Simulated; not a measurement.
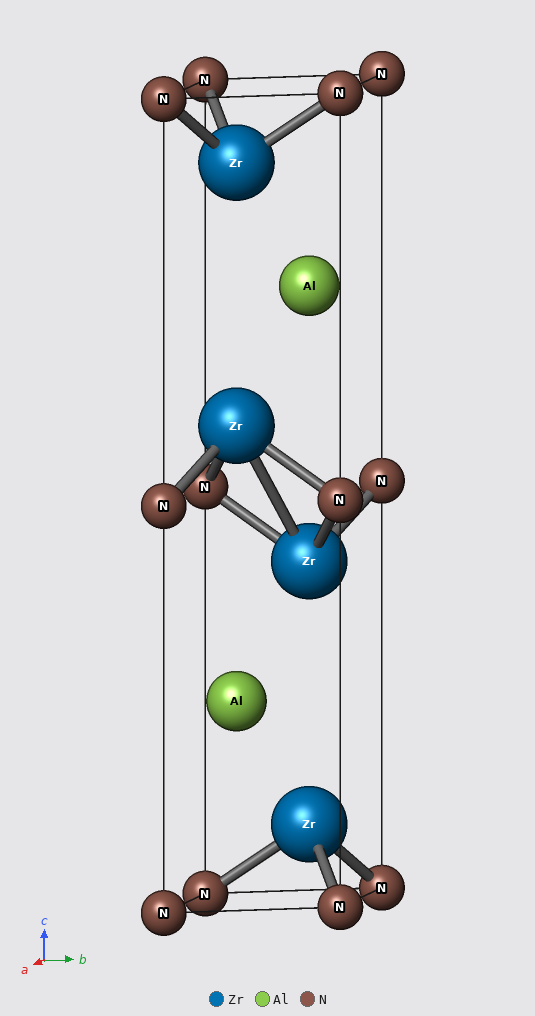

The figure gives a ball-and-stick picture of the atoms, viewed slightly off an axis. One simulation cell is outlined, and atoms on its boundary appear in each equivalent place.

```
CELL_PARAMETERS angstrom
3.25188 0.00000 0.00000
-1.62594 2.81621 0.00000
0.00000 0.00000 14.42115
ATOMIC_POSITIONS crystal
Zr 0.66667 0.33333 0.58839
Zr 0.33333 0.66667 0.08839
Zr 0.33333 0.66667 0.41161
Zr 0.66667 0.33333 0.91161
Al 0.66667 0.33333 0.25000
Al 0.33333 0.66667 0.75000
N 0.00000 0.00000 0.50000
N 0.00000 0.00000 0.00000
```

Level of theory and settings: DFT LDA, scalar-relativistic, plane waves, PAW, plane waves to 420 eV, a 12×12×4 mesh of k-points, Gaussian smearing of 0.1 eV, no spin polarisation.

Q: What does a Bader analysis give?

A: Zr +1.28 e; Al -0.72 e; N -1.83 e.

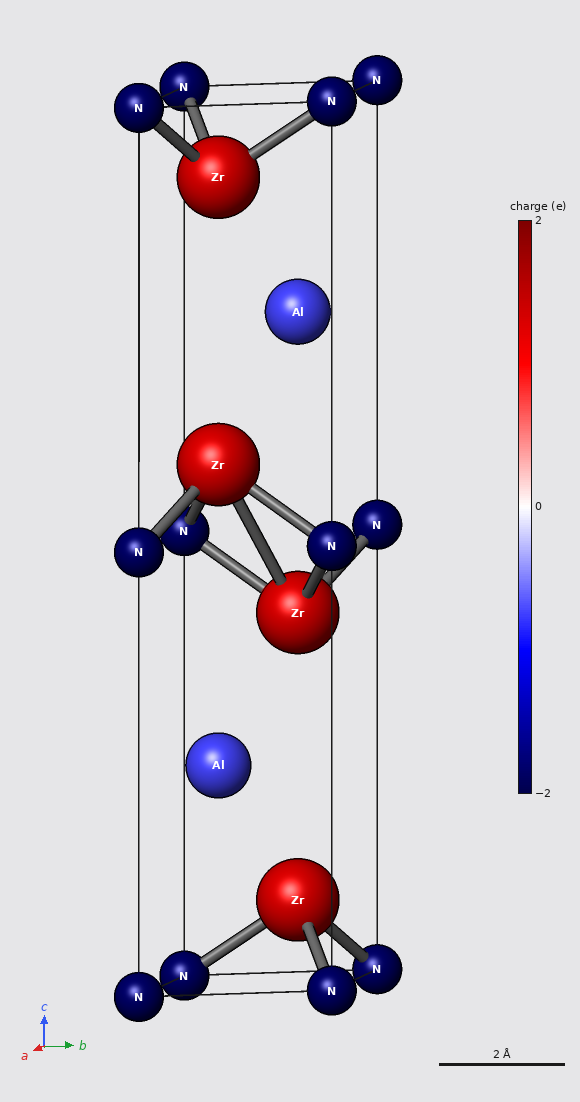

The atoms coloured by those charges.

The initial geometry was a structure listed in the Materials Project. Earlier steps of the study may have refined or changed the cell and positions. It was run through an electronic-structure code as a DFT input.

At this level of theory the cell isn't at rest (stretched, at -7 GPa), so its distances can differ from those at equilibrium, the more so the softer the solid.

Run time: a run of the LDA single point behind this (8 atoms in its input) needed 49 s (wall time) on one thread of AMD EPYC 9R45 (Zen 5), with a peak memory of 0.79 GiB. Launch command: `dft run input.yaml --threads 1 --pin off --max-ram 2560MiB --backend cpu --events-out ev --progress --plain --runs-dir out`. The host was shared, and the program was a development build.
